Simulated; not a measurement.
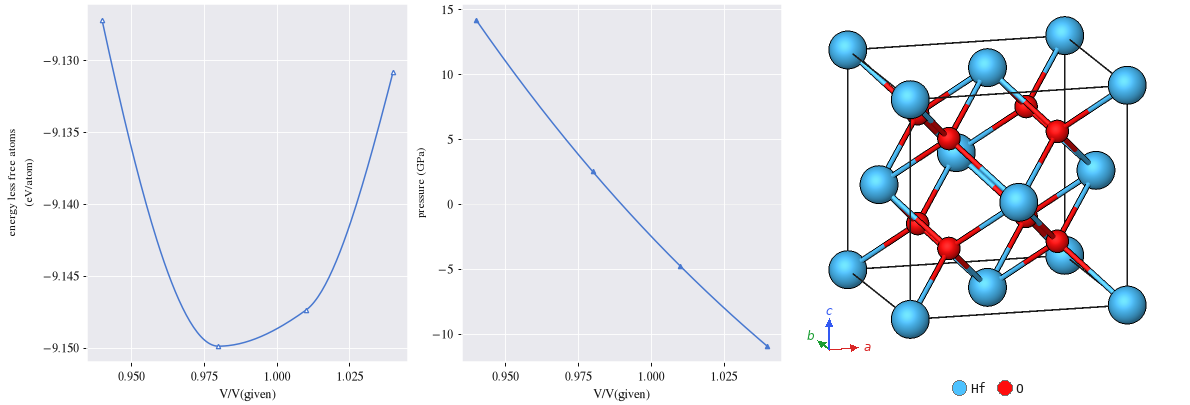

The figure shows the energy less free atoms and pressure against V/V(given) for HfO₂, space group Fm-3m (No. 225). The conventional cell is drawn beside the plot.

Cell as given: a = 3.617 Å, b = 3.617 Å, c = 3.617 Å, α = 60.00°, β = 60.00°, γ = 60.00°; 3 atoms.

Calculation: periodic Kohn-Sham DFT of a crystal at fixed atoms, scaled to the stated factor times the given cell; pressure positive in compression, energy less spherical unpolarised free atoms. Level: PBE.

- method: all-electron LAPW
- relativity: scalar
- k mesh: 9×9×9
- occupations: Fermi–Dirac
- smearing width: 0.01 eV
- basis error target: 1 (meV/atom)
- nucleus: Gaussian

V(given) is 11.15 Å³/atom.

Where is the energy less free atoms lowest, and are there other minima?

The lowest computed point is at V/V(given) 0.98 (−9.1499 eV/atom), and no other minimum shows among the points.

How does the pressure vary with V/V(given)?

It falls from 14.2 GPa at V/V(given) 0.94 to −11.0 GPa at 1.04, and changes sign near 0.99.

Limits of the calculation: no spin-orbit coupling on heavy atoms.

The computed values:

```tsv
V/V(given)	energy less free atoms (eV/atom)	pressure (GPa)
0.94	-9.1272	14.2
0.98	-9.1499	2.5
1.01	-9.1474	-4.8
1.04	-9.1308	-11.0
```

Timing: 4 timed runs behind this (inputs of 3 atoms) needed 13 to 15 s of wall time each, on one thread of Intel Xeon 6975P-C (Granite Rapids). Launch command: `dft run input.yaml --threads 1 --pin off --max-ram 4096MiB --backend cpu --events-out ev --progress --plain --runs-dir out`. The hosts were shared, and the program was a development build.
